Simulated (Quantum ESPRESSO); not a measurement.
**Run report: WB2, band-structure run (part 2 of 2)**

The same run, continued: WB2 (3 atoms in the cell); Kohn-Sham DFT of a periodic cell, PBEsol, GBRV 1.5 PBEsol, no spin polarisation (Quantum ESPRESSO 7.5); cutoff 761.92 eV, 10×10×9 k-mesh, fermi-dirac of 0.05 eV. The structure derives from an entry of the Crystallography Open Database.

Geometry of the input (Å; fractional positions):
```
3.0200  0.0000  0.0000
-1.5100  2.6154  0.0000
0.0000  0.0000  3.0500
W  0.0000  0.0000  0.0000
B  0.6667  0.3333  0.5000
B  0.3333  0.6667  0.5000
```

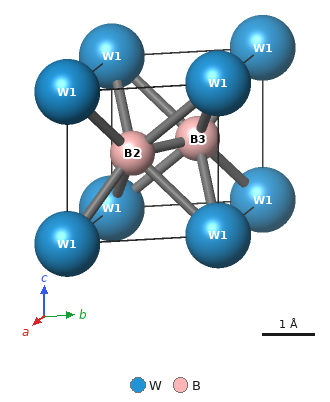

**Figure 1.** The structure as given in the input (ball-and-stick view of the cell of the calculation, seen slightly off an axis; atoms are numbered from 1 in the order of the input). An atom can appear more than once, as a periodic image.

Log, continued
```
          k = 0.0000 0.1619 0.1542 (  1149 PWs)   bands (ev):

   -52.3147 -16.7076 -16.4556 -16.4093   6.5207  16.1048  16.1943  16.7637
    18.9304  21.9790  22.6933  25.1646  25.3846  27.3231  27.8682  28.4806

          k = 0.0000 0.1619 0.3084 (  1144 PWs)   bands (ev):

   -52.3096 -16.8377 -16.4430 -16.3972   7.2289  14.7872  16.5888  17.1369
    19.4420  20.6705  21.8755  24.2491  24.6497  27.3086  29.5173  30.3366

          k = 0.0000 0.1619 0.4627 (  1151 PWs)   bands (ev):

   -52.3038 -16.9821 -16.4286 -16.3833   8.2675  13.2554  17.1490  17.5606
    19.4281  19.9890  22.1538  23.0095  23.1699  27.2029  30.7602  32.2892

          k = 0.0000 0.1619 0.6169 (  1141 PWs)   bands (ev):

   -52.3000 -17.0744 -16.4192 -16.3742   9.3615  11.9068  17.5673  17.7213
    19.3885  20.2200  21.4548  21.8000  23.5356  27.1322  30.9427  33.4727

          k = 0.0000 0.3237 0.0000 (  1148 PWs)   bands (ev):

   -52.3076 -16.6317 -16.6166 -16.4507   6.9406  14.9440  16.8969  16.9966
    17.7406  22.7992  23.1133  23.9578  24.9548  28.5747  29.0140  29.3440

          k = 0.0000 0.3237 0.1542 (  1144 PWs)   bands (ev):

   -52.3056 -16.6834 -16.6103 -16.4457   7.1721  14.9744  16.4225  16.8977
    18.0113  21.8054  22.7446  25.0219  25.5191  27.6363  29.2552  30.1896

          k = 0.0000 0.3237 0.3084 (  1149 PWs)   bands (ev):

   -52.3005 -16.8109 -16.5959 -16.4328   7.8098  14.6988  15.7096  16.8283
    18.3960  20.9620  22.1501  25.5192  25.6204  27.8998  29.3216  30.9138

          k = 0.0000 0.3237 0.4627 (  1150 PWs)   bands (ev):

   -52.2947 -16.9526 -16.5796 -16.4181   8.6895  13.6397  15.7883  16.6178
    18.4536  20.8476  22.2378  24.6360  24.7389  29.0216  30.1168  32.4083

          k = 0.0000 0.3237 0.6169 (  1147 PWs)   bands (ev):

   -52.2909 -17.0432 -16.5689 -16.4084   9.4770  12.7167  15.9616  16.4200
    18.2724  21.1864  22.7503  23.8135  24.0634  29.1061  31.4032  32.8571

          k = 0.0000 0.4856 0.0000 (  1142 PWs)   bands (ev):

   -52.2962 -16.8041 -16.6022 -16.4956   7.9449  13.6546  16.9544  16.9974
    17.1478  22.4843  22.9654  23.7757  25.0535  28.9326  29.7588  31.7605

          k = 0.0000 0.4856 0.1542 (  1148 PWs)   bands (ev):

   -52.2942 -16.7978 -16.6519 -16.4902   8.1441  13.5820  16.6148  16.9227
    17.2273  22.0635  22.8439  24.6598  25.1983  28.8403  29.8604  32.0278

          k = 0.0000 0.4856 0.3084 (  1151 PWs)   bands (ev):

   -52.2892 -16.7879 -16.7698 -16.4764   8.6559  13.4180  16.1080  16.3738
    17.4821  21.8962  22.3624  25.8279  26.4188  27.5924  30.8358  32.4165

          k = 0.0000 0.4856 0.4627 (  1154 PWs)   bands (ev):

   -52.2834 -16.9158 -16.7614 -16.4606   9.2392  13.3764  15.5167  15.8012
    17.5096  22.1691  22.5622  26.1765  26.2954  28.1902  31.1632  32.9744

          k = 0.0000 0.4856 0.6169 (  1158 PWs)   bands (ev):

   -52.2797 -17.0042 -16.7492 -16.4503   9.6000  13.6632  14.8275  15.4572
    17.4089  22.5447  23.6376  25.0050  25.8819  29.8068  30.9820  33.9546

          k = 0.0000 0.6475 0.0000 (  1152 PWs)   bands (ev):

   -52.2870 -16.9520 -16.5783 -16.5316   9.1233  12.3618  16.5243  16.5763
    17.2691  22.2468  24.0461  24.0818  24.5492  28.9490  30.7670  31.5176

          k = 0.0000 0.6475 0.1542 (  1148 PWs)   bands (ev):

   -52.2850 -16.9448 -16.6272 -16.5259   9.3014  12.2110  16.6118  16.6748
    16.8468  22.6038  23.3738  24.4034  25.0219  29.4564  30.2720  32.4047

          k = 0.0000 0.6475 0.3084 (  1152 PWs)   bands (ev):

   -52.2800 -16.9266 -16.7492 -16.5114   9.6631  12.0540  16.0119  16.5751
    16.9536  22.6054  23.2031  25.4324  25.9214  28.8245  31.1995  33.6274

          k = 0.0000 0.6475 0.4627 (  1150 PWs)   bands (ev):

   -52.2742 -16.9065 -16.8843 -16.4948   9.7918  12.4728  15.2777  15.9914
    17.2204  22.8665  23.7181  26.6637  26.7871  28.0098  31.2459  33.7613

          k = 0.0000 0.6475 0.6169 (  1162 PWs)   bands (ev):

   -52.2705 -16.9725 -16.8916 -16.4839   9.7117  13.4377  14.8701  14.9409
    17.3649  24.0530  24.1824  25.9890  27.4572  28.5356  29.9748  33.5241

          k = 0.0000-0.8093 0.0000 (  1154 PWs)   bands (ev):

   -52.2835 -17.0076 -16.5691 -16.5453   9.9345  11.5256  16.3636  16.3740
    17.2955  22.1597  24.2472  24.3191  25.1228  28.5223  29.8541  32.5044

          k = 0.0000-0.8093 0.1542 (  1146 PWs)   bands (ev):

   -52.2815 -17.0001 -16.6176 -16.5395  10.2001  11.2520  16.4645  16.5860
    16.8012  22.8877  23.4411  24.3143  25.6587  28.6201  30.4675  32.8092

          k = 0.0000-0.8093 0.3084 (  1150 PWs)   bands (ev):

   -52.2765 -16.9812 -16.7389 -16.5247  10.6575  10.9407  15.8790  16.5135
    17.0464  22.6101  24.4918  24.4985  26.1380  28.7904  31.4596  33.7995

          k = 0.0000-0.8093 0.4627 (  1162 PWs)   bands (ev):

   -52.2707 -16.9595 -16.8738 -16.5078  10.0909  12.0112  15.0990  16.0136
    17.4549  22.9291  24.7091  26.3644  26.4522  28.8792  30.3789  34.0670

          k = 0.0000-0.8093 0.6169 (  1152 PWs)   bands (ev):

   -52.2670 -16.9603 -16.9453 -16.4967   9.7630  13.1635  14.6732  15.0305
    17.6777  24.3814  24.8614  26.3308  27.9730  28.3038  28.8957  32.7411

          k = 0.1402 0.2428 0.0000 (  1157 PWs)   bands (ev):

   -52.3104 -16.6390 -16.5644 -16.4439   6.7241  15.3230  16.5794  17.1133
    17.9854  22.7249  23.5390  23.9207  24.9200  28.6493  28.7533  29.0595

          k = 0.1402 0.2428 0.1542 (  1143 PWs)   bands (ev):

   -52.3084 -16.6908 -16.5587 -16.4389   6.9622  15.4271  16.3110  16.6501
    18.5141  21.3094  23.3938  24.7212  25.5663  28.1646  28.5682  28.8621

          k = 0.1402 0.2428 0.3084 (  1147 PWs)   bands (ev):

   -52.3033 -16.8192 -16.5448 -16.4262   7.6239  14.9640  15.7072  16.7717
    19.3494  19.8871  22.7890  24.4909  25.7296  28.5026  29.2510  29.3720

          k = 0.1402 0.2428 0.4627 (  1150 PWs)   bands (ev):

   -52.2975 -16.9617 -16.5290 -16.4117   8.5589  13.5659  16.0497  16.8413
    18.9562  20.2183  22.7942  23.3589  24.7174  28.5829  30.8133  31.1953

          k = 0.1402 0.2428 0.6169 (  1153 PWs)   bands (ev):

   -52.2938 -17.0529 -16.5187 -16.4022   9.4458  12.4638  16.2695  16.8274
    18.5695  20.8809  22.5544  23.0855  23.9448  28.5683  31.4815  32.6649

          k = 0.1402 0.4047 0.0000 (  1149 PWs)   bands (ev):

   -52.3001 -16.7253 -16.6124 -16.4954   7.5684  14.2583  16.2825  17.2937
    17.7129  22.0729  22.5991  23.9177  26.0699  28.8205  29.1529  30.8137

          k = 0.1402 0.4047 0.1542 (  1151 PWs)   bands (ev):

   -52.2981 -16.7197 -16.6621 -16.4901   7.7788  14.2776  16.1190  16.5967
    18.3909  20.7567  23.6639  24.4384  26.0367  28.1247  29.6194  30.8236

          k = 0.1402 0.4047 0.3084 (  1149 PWs)   bands (ev):

   -52.2931 -16.7895 -16.7022 -16.4764   8.3384  14.2391  15.3347  16.3951
    18.5134  20.3429  23.3761  25.3487  26.7298  27.6981  29.8809  30.8914

          k = 0.1402 0.4047 0.4627 (  1146 PWs)   bands (ev):

   -52.2873 -16.9285 -16.6849 -16.4609   9.0435  13.8659  14.9295  16.1832
    17.9330  21.2200  23.2018  24.7893  26.4308  29.0884  30.4485  31.4168

          k = 0.1402 0.4047 0.6169 (  1150 PWs)   bands (ev):

   -52.2836 -17.0177 -16.6733 -16.4507   9.5702  13.4587  14.8505  15.9673
    17.5835  22.0323  23.6378  24.2692  25.3832  30.0964  31.2356  32.4399

          k = 0.1402 0.5665 0.0000 (  1152 PWs)   bands (ev):

   -52.2898 -16.8817 -16.5857 -16.5470   8.6866  13.0493  15.7948  16.7900
    18.1506  21.4231  22.6015  24.5092  26.0728  29.2370  30.2821  31.9574

          k = 0.1402 0.5665 0.1542 (  1148 PWs)   bands (ev):

   -52.2878 -16.8749 -16.6349 -16.5413   8.8609  12.9642  15.6830  16.6696
    18.0327  21.1060  23.7476  24.4114  25.8288  29.4175  30.1858  32.4733

          k = 0.1402 0.5665 0.3084 (  1147 PWs)   bands (ev):

   -52.2828 -16.8577 -16.7574 -16.5267   9.2653  12.8405  15.3549  16.4796
    17.5798  21.4991  23.8782  25.5261  26.2384  28.4159  31.1538  32.3748

          k = 0.1402 0.5665 0.4627 (  1151 PWs)   bands (ev):

   -52.2771 -16.8954 -16.8363 -16.5101   9.6044  13.0115  14.9434  16.0534
    17.2147  22.4666  23.7768  26.0414  27.6659  27.6980  31.1846  32.1443

          k = 0.1402 0.5665 0.6169 (  1154 PWs)   bands (ev):

   -52.2733 -16.9823 -16.8238 -16.4992   9.7190  13.5356  14.6194  15.4299
    17.0836  23.4919  24.2727  25.4479  27.1783  29.1240  30.7261  31.9078

          k = 0.1402 0.7284 0.0000 (  1144 PWs)   bands (ev):

   -52.2835 -16.9765 -16.5787 -16.5691   9.8553  11.8613  15.4298  16.5366
    18.2624  21.0261  23.4576  24.8241  25.8269  29.2867  30.6227  31.9862

          k = 0.1402 0.7284 0.1542 (  1148 PWs)   bands (ev):

   -52.2815 -16.9691 -16.6177 -16.5728  10.0454  11.6787  15.4219  16.6758
    17.6739  21.6877  23.8247  24.5776  25.7882  29.3871  30.9480  32.3944

          k = 0.1402 0.7284 0.3084 (  1153 PWs)   bands (ev):

   -52.2765 -16.9505 -16.7389 -16.5576  10.3162  11.5511  15.2519  16.7294
    17.0885  22.5360  24.2358  25.0028  26.0467  29.1257  31.7909  32.8880

          k = 0.1402 0.7284 0.4627 (  1159 PWs)   bands (ev):

   -52.2707 -16.9292 -16.8737 -16.5404  10.0991  12.1665  14.8678  16.1289
    17.2686  23.2536  24.6053  26.0317  26.9199  28.6974  30.8353  32.2140

          k = 0.1402 0.7284 0.6169 (  1161 PWs)   bands (ev):

   -52.2670 -16.9603 -16.9151 -16.5291   9.8490  12.8913  14.7688  15.3426
    17.3964  24.4651  24.9694  26.2161  27.9678  28.3054  29.2748  31.4078

          k = 0.2804 0.4856 0.0000 (  1137 PWs)   bands (ev):

   -52.2909 -16.8347 -16.5885 -16.5738   8.5441  13.5232  15.2024  16.9861
    18.7194  20.8556  21.8740  24.6692  27.9773  28.6555  29.5793  32.1807

          k = 0.2804 0.4856 0.1542 (  1144 PWs)   bands (ev):

   -52.2889 -16.8281 -16.6378 -16.5680   8.7172  13.5401  14.9755  16.7070
    19.4190  19.4778  23.5411  24.6937  27.3446  28.1322  30.5634  32.3165

          k = 0.2804 0.4856 0.3084 (  1144 PWs)   bands (ev):

   -52.2839 -16.8121 -16.7598 -16.5532   9.1342  13.5684  14.5086  16.4581
    18.1305  20.6994  24.5601  25.3974  27.1786  27.5153  30.6060  32.4406

          k = 0.2804 0.4856 0.4627 (  1155 PWs)   bands (ev):

   -52.2782 -16.8987 -16.7907 -16.5364   9.5423  13.5653  14.3153  16.1480
    17.2773  22.1193  24.3836  25.4340  27.6554  28.8106  29.5338  32.4635

          k = 0.2804 0.4856 0.6169 (  1150 PWs)   bands (ev):

   -52.2744 -16.9861 -16.7783 -16.5253   9.7451  13.5359  14.5353  15.6878
    16.8979  23.3140  24.5497  25.0064  27.1550  29.9122  30.3875  31.6436

          k = 0.2804 0.6475 0.0000 (  1144 PWs)   bands (ev):

   -52.2835 -16.9104 -16.6487 -16.5692   9.7573  12.6109  14.2765  16.9055
    19.5335  19.8434  21.9172  24.7190  28.1858  30.1004  30.4512  32.4258

          k = 0.2804 0.6475 0.1542 (  1143 PWs)   bands (ev):

   -52.2815 -16.9033 -16.6425 -16.6176   9.8885  12.5414  14.2221  16.8325
    18.4912  20.6359  23.0245  24.7580  27.6060  29.5017  31.4800  32.3307

          k = 0.2804 0.6475 0.3084 (  1148 PWs)   bands (ev):

   -52.2765 -16.8853 -16.7388 -16.6267  10.1050  12.4490  14.1912  16.7097
    17.4441  21.8566  24.7485  25.0955  26.9222  28.6950  31.5295  32.8497

          k = 0.2804 0.6475 0.4627 (  1151 PWs)   bands (ev):

   -52.2707 -16.8755 -16.8628 -16.6086  10.1145  12.4718  14.4488  16.3982
    16.9183  23.2395  24.9975  26.2236  27.2820  28.3021  30.3051  31.9624

          k = 0.2804 0.6475 0.6169 (  1155 PWs)   bands (ev):

   -52.2670 -16.9604 -16.8508 -16.5968  10.0115  12.4772  15.0755  15.8498
    16.7401  24.4490  25.2631  26.1517  27.8145  28.6805  29.7722  30.3323

          k = 0.2804 0.8093 0.0000 (  1150 PWs)   bands (ev):

   -52.2806 -16.9366 -16.6796 -16.5617  10.7455  11.7071  13.9667  16.9256
    19.4358  19.7000  22.7763  23.8288  28.1040  31.1489  31.7032  31.7194

          k = 0.2804 0.8093 0.1542 (  1149 PWs)   bands (ev):

   -52.2786 -16.9293 -16.6732 -16.6099  10.9644  11.4923  14.0007  16.9459
    18.0690  21.2658  23.1637  24.1125  27.5774  30.4882  32.1090  32.4016

          k = 0.2804 0.8093 0.3084 (  1153 PWs)   bands (ev):

   -52.2736 -16.9109 -16.7305 -16.6570  10.9952  11.4757  14.1239  16.9997
    17.0070  22.7459  24.1221  25.0699  26.7408  29.7139  31.7092  33.1336

          k = 0.2804 0.8093 0.4627 (  1153 PWs)   bands (ev):

   -52.2679 -16.8898 -16.8645 -16.6385  10.4926  11.8929  14.4747  16.3607
    17.0642  23.8301  25.2173  26.1250  26.7885  29.0789  29.7821  32.1118

          k = 0.2804 0.8093 0.6169 (  1146 PWs)   bands (ev):

   -52.2642 -16.9505 -16.8760 -16.6264  10.1923  12.0135  15.0717  15.8669
    17.1079  24.6756  25.9842  26.4061  27.3996  28.6754  28.9637  30.5616

          k = 0.4205 0.7284 0.0000 (  1149 PWs)   bands (ev):

   -52.2795 -16.8774 -16.7628 -16.5589  11.0769  12.3153  12.7778  17.3944
    18.5393  21.1491  21.5857  23.2799  29.9982  30.6764  32.2705  33.4215

          k = 0.4205 0.7284 0.1542 (  1155 PWs)   bands (ev):

   -52.2775 -16.8703 -16.7561 -16.6070  11.1426  12.2245  12.8538  17.2100
    17.9532  21.6579  22.5666  23.5503  29.5903  29.9333  32.5491  32.9341

          k = 0.4205 0.7284 0.3084 (  1157 PWs)   bands (ev):

   -52.2725 -16.8524 -16.7391 -16.7272  11.0595  11.9769  13.3710  16.9335
    17.1571  22.7112  24.3732  24.4579  28.7222  28.7770  30.8383  33.3114

          k = 0.4205 0.7284 0.4627 (  1150 PWs)   bands (ev):

   -52.2668 -16.8611 -16.8317 -16.7197  10.7538  11.6729  14.3528  16.6746
    16.7512  23.7780  25.5726  26.3744  27.4929  28.1351  29.3749  32.5776

          k = 0.4205 0.7284 0.6169 (  1148 PWs)   bands (ev):

   -52.2631 -16.9467 -16.8183 -16.7070  10.5209  11.4666  15.2170  16.4759
    16.6070  24.5597  26.5656  26.6905  27.1883  28.4568  28.5128  31.5514

     the Fermi energy is    22.8077 ev

!    total energy              =    -171.77266877 Ry
     estimated scf accuracy    <          1.5E-10 Ry
     smearing contrib. (-TS)   =      -0.00069634 Ry
     internal energy E=F+TS    =    -171.77197242 Ry

     The total energy is F=E-TS. E is the sum of the following terms:
     one-electron contribution =      -6.60135757 Ry
     hartree contribution      =      17.40087958 Ry
     xc contribution           =     -47.42892431 Ry
     ewald contribution        =    -135.14257012 Ry

     convergence has been achieved in   8 iterations

     negative rho (up, down):  6.684E-02 0.000E+00

     Forces acting on atoms (cartesian axes, Ry/au):

     atom    1 type  1   force =     0.00000000    0.00000000   -0.00000000
     atom    2 type  2   force =    -0.00000000    0.00000000    0.00000000
     atom    3 type  2   force =     0.00000000    0.00000000   -0.00000000

     Total force =     0.000000     Total SCF correction =     0.000000

     Computing stress (Cartesian axis) and pressure

     negative rho (up, down):  6.684E-02 0.000E+00
          total   stress  (Ry/bohr**3)                   (kbar)     P=      305.29
   0.00174161   0.00000000   0.00000000          256.20        0.00        0.00
   0.00000000   0.00174161   0.00000000            0.00      256.20        0.00
   0.00000000   0.00000000   0.00274264            0.00        0.00      403.46

=------------------------------------------------------------------------------=
   JOB DONE.
=------------------------------------------------------------------------------=
```

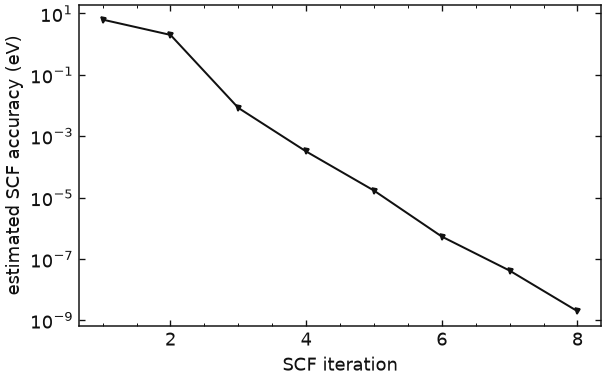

**Figure 2.** Convergence of the self-consistent field: estimated SCF accuracy against the iteration. The field takes 8 iterations in all.

Key numbers

| quantity | value |
| --- | --- |
| outcome | converged |
| space group (tolerance 0.01 Å) | P6/mmm (191) |
| electrons treated | 20 |
| free energy | −2337.0862 eV |
| Fermi energy | 22.808 eV |
| gap on the k-point mesh | none (metallic) |
| pressure | 30.53 GPa |
| largest force (length of the vector) | under 0.001 eV/Å |
| hardware | 2 threads of Arm Neoverse V1, 24 GiB of memory available, shared host |
| wall time | 23 s (CPU time 45 s) |
| peak memory | 0.3 GiB |

Remarks

Notes on the run: negative rho. Spin–orbit coupling is left out, which matters for W. The cell is under a pressure of 31 GPa at this level, so it is not at its volume of zero pressure.
